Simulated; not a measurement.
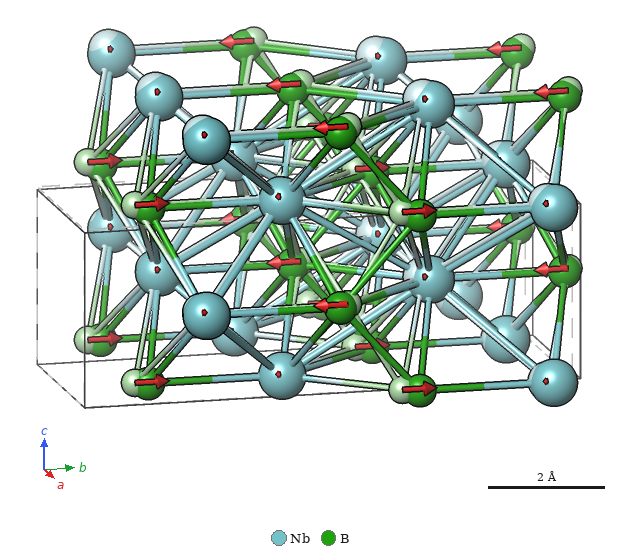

A symmetric starting cell of NbB, drawn pale, and a changed version of it, drawn solid. The red arrows show how the atoms are displaced (without the part that the change of the cell carries along), magnified 3 times. Besides, the cell is strained by +1.6 % along b, +1.3 % along a, −1.6 % along c (volume +1.3 %). Style: ball-and-stick. Shown: the conventional cell (2 times the calculation's cell), repeated 2 × 1 × 2 with one cell outlined, slightly off an axis. Lengths and directions refer to the drawn axes.

The calculation used DFT PBE, scalar-relativistic, plane waves, PAW. (plane-wave cutoff 420 eV; k-point mesh 14 × 14 × 14; occupations gaussian; smearing width 0.1 eV; no spin polarisation)

How are the atoms displaced, and what does the calculation give?

Answer. Atoms are displaced by up to 0.21 Å (root mean square over those that move 0.15 Å) relative to the cell. No relaxation follows. The starting cell wasn't computed here and needn't be at equilibrium, so pressure and forces aren't due to the change alone. Near-neighbour distances before and after: B–B 1.860 → 2.107 Å, B–Nb 2.416 → 2.367 to 2.634 Å, B–Nb 2.600 → 2.395 Å, Nb–Nb 2.999 → 3.079 Å. The space group stays Cmcm (No. 63). The pressure is 1.7 GPa (not all of it need come from the change, since the unchanged cell can be under pressure at this level too). The principal stresses (compression positive) are 14.6 GPa along c, −1.3 GPa along a, −8.2 GPa along b. The largest forces, 2 eV/Å, act on 2 B atoms of the calculation's cell. The forces mostly point back along the displacements (cosine −0.88).

Time and hardware: the PBE single point behind this (4 atoms in its input) took 42 s (wall time) on one thread (processor not recorded). Launch command: `dft run input.yaml --threads 1 --pin off --max-ram 1331MiB --backend cpu --events-out ev --progress --plain --runs-dir out`. The program was a development build.
